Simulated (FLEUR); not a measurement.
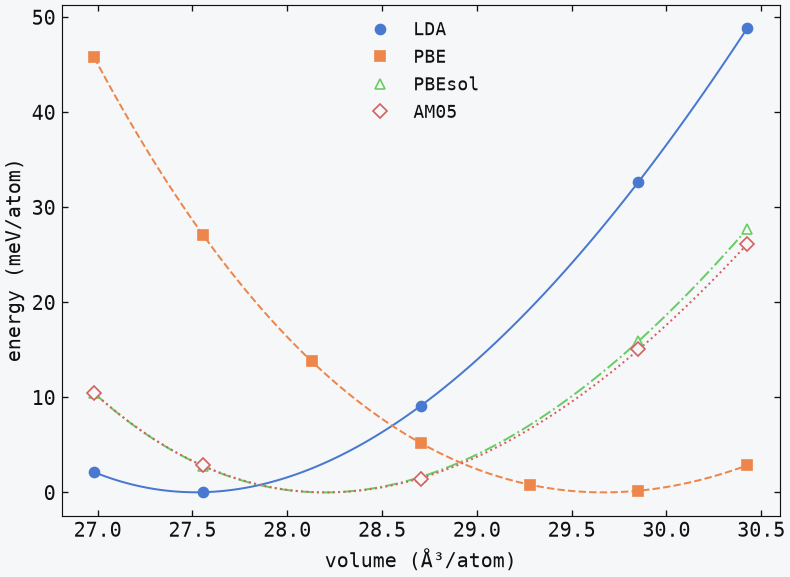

Plotted: energy against volume, with one curve for each functional, for SnSb (space group R-3m).

Computed with FLEUR MaX-R8.1 (later development tree): all-electron LAPW DFT, no spin polarisation; energies at scaled volumes of the given cell, shape and fractions fixed, counted from the fit's minimum, third-order Birch-Murnaghan fit. All runs: no spin polarisation.

- k mesh: 8×8×8
- occupations: Fermi–Dirac
- smearing width: 0.05 eV
- potentials: all electron

Give the values behind the plot as a table.

LDA:
| volume (Å³/atom) | energy (meV/atom) |
| --- | --- |
| 26.98 | 2.12 |
| 27.56 | 0.00 |
| 28.70 | 9.12 |
| 29.85 | 32.67 |
| 30.43 | 48.87 |

PBE:
| volume (Å³/atom) | energy (meV/atom) |
| --- | --- |
| 26.98 | 45.79 |
| 27.56 | 27.11 |
| 28.13 | 13.78 |
| 28.70 | 5.20 |
| 29.28 | 0.82 |
| 29.85 | 0.17 |
| 30.43 | 2.85 |

PBEsol:
| volume (Å³/atom) | energy (meV/atom) |
| --- | --- |
| 26.98 | 10.46 |
| 27.56 | 2.77 |
| 28.70 | 1.63 |
| 29.85 | 15.90 |
| 30.43 | 27.75 |

AM05:
| volume (Å³/atom) | energy (meV/atom) |
| --- | --- |
| 26.98 | 10.44 |
| 27.56 | 2.85 |
| 28.70 | 1.45 |
| 29.85 | 15.08 |
| 30.43 | 26.11 |

Keep in mind: the atomic fractions, and in a volume scan the shape, are frozen while scaling, which makes layered, chain and framework solids too stiff.
